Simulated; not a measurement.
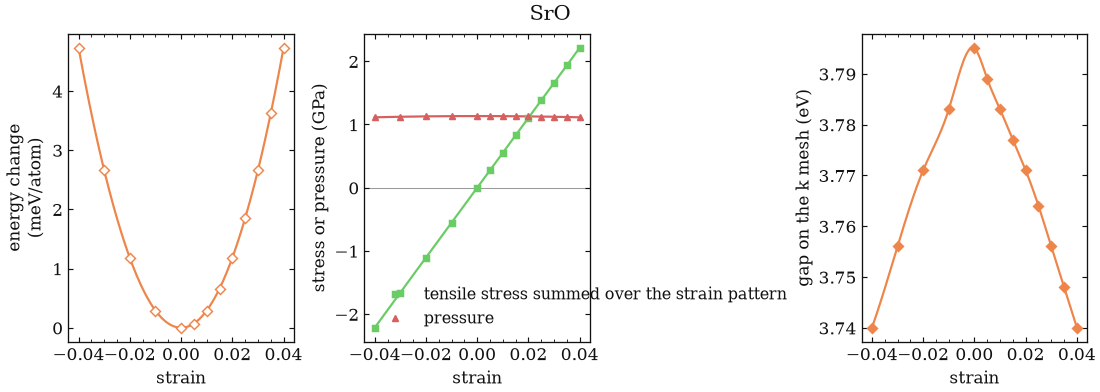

**Figure.** Energy change, tensile stress summed over the strain pattern, pressure and gap on the k mesh against strain for SrO, space group Fm-3m (No. 225).

The points at strain −0.03, −0.01, 0.02 and 0.04 follow from computed ones by symmetry.

The energy change is 4.73 meV/atom at strain −0.040 and 4.73 meV/atom at 0.040; the lowest computed point is at strain 0.000 (0.00 meV/atom), in a single well. The tensile stress summed over the strain pattern rises from −2.215 GPa at strain −0.040 to 2.215 GPa at 0.040, and changes sign near 0.000. The pressure goes from 1.113 GPa at strain −0.040 to 1.113 GPa at 0.040, not monotonically, with a high of 1.133 GPa at 0.000. The gap on the k mesh stays open and runs from 3.740 eV at strain −0.040 to 3.740 eV at 0.040, with its largest value, 3.795 eV, at 0.000. The slope of stress against strain at the start, which at zero pressure is the clamped-ion constant C66, is 55.2 GPa.

Method: homogeneous strain of a crystal along one Voigt pattern with engineering shear, fractional coordinates fixed, by plane-wave density functional theory with PAW datasets, free energies less that of the undisturbed cell, pressure positive in compression; scalar-relativistic. Level: r2SCAN, no spin polarisation.

wave cutoff 500 eV; k mesh 8×8×8; occupations Gaussian; smearing width 0.05 eV; k shift (0, 0, 0) (mesh steps); start as given; strain pattern (0, 0, 0, 0, 0, 1) (xx yy zz yz xz xy with engineering shear).

Starting cell:
```xyz
2
Lattice="0.0000 2.5698 2.5698 2.5698 0.0000 2.5698 2.5698 2.5698 0.0000" Properties=species:S:1:pos:R:3 pbc="T T T"
Sr    0.0000    0.0000    0.0000
O     2.5698    2.5698    2.5698
```

Limits of the calculation: reference crystal is not relaxed.

Time and hardware: 9 of the runs behind this (r2SCAN single point; inputs of 2 atoms) took 2 to 6.3 s of wall time each (median 5 s), on one thread of Arm Neoverse V2. Launch command: `dft run input.yaml --threads 1 --pin off --max-ram 2560MiB --backend cpu --events-out ev --progress --plain --runs-dir out`. The hosts were shared, and the program was a development build.
